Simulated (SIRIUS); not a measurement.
```cif
data_structure
_symmetry_space_group_name_H-M 'P 1'
_symmetry_Int_Tables_number 1
_cell_length_a 3.1208
_cell_length_b 3.1208
_cell_length_c 4.7638
_cell_angle_alpha 109.121
_cell_angle_beta 109.121
_cell_angle_gamma 90.000
_cell_volume 41.12
loop_
_atom_site_label
_atom_site_type_symbol
_atom_site_fract_x
_atom_site_fract_y
_atom_site_fract_z
_atom_site_occupancy
Ru1 Ru 0.99870 0.00199 0.01351 1
Al1 Al 0.34175 0.33851 0.68146 1
Al2 Al 0.66028 0.64251 0.31593 1
```

Space group P1; a cell that goes back to a database of computed crystals (as listed there, or changed since), not necessarily the ambient phase; not relaxed (largest force 0.6 eV/Å).

These are results of Kohn-Sham DFT of a periodic cell, PBEsol, all-electron FP-LAPW in SIRIUS 7.12.0, not measurements.

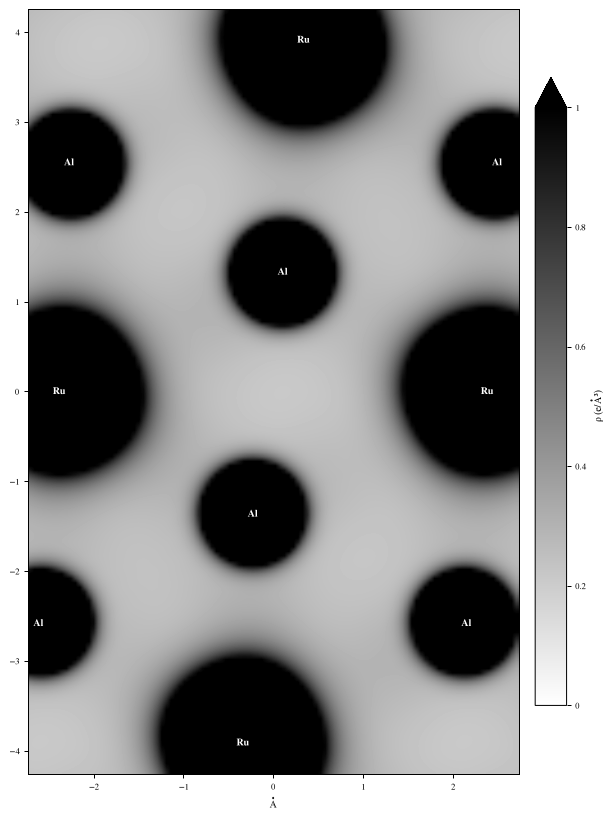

Al₂Ru. Total electron density on the (11̄0) plane of the conventional cell.

**What does the map show?**

Atoms in the plane: Ru and Al. Al–Al (2.68 Å): ρ is about 0.24 e/Å³ halfway. Al–Ru (2.55 Å): ρ at the midpoint is about 0.4 e/Å³, with its minimum of 0.31 e/Å³ about 0.9 Å from Al. Al–Ru (2.59 Å): ρ is about 0.37 e/Å³ halfway, with its minimum of 0.3 e/Å³ about 0.9 Å from Al. Al–Ru (2.64 Å): ρ is about 0.35 e/Å³ halfway, with its minimum of 0.28 e/Å³ about 1.0 Å from Al. Al–Al (2.71 Å): ρ is about 0.22 e/Å³ halfway. Between the atoms the lowest density in this plane is 0.21 e/Å³.

The PBEsol single point behind this (3 atoms in its input) needed 19 min of wall time on one thread of Arm Neoverse V1. The host was shared with other jobs, which can slow a run.
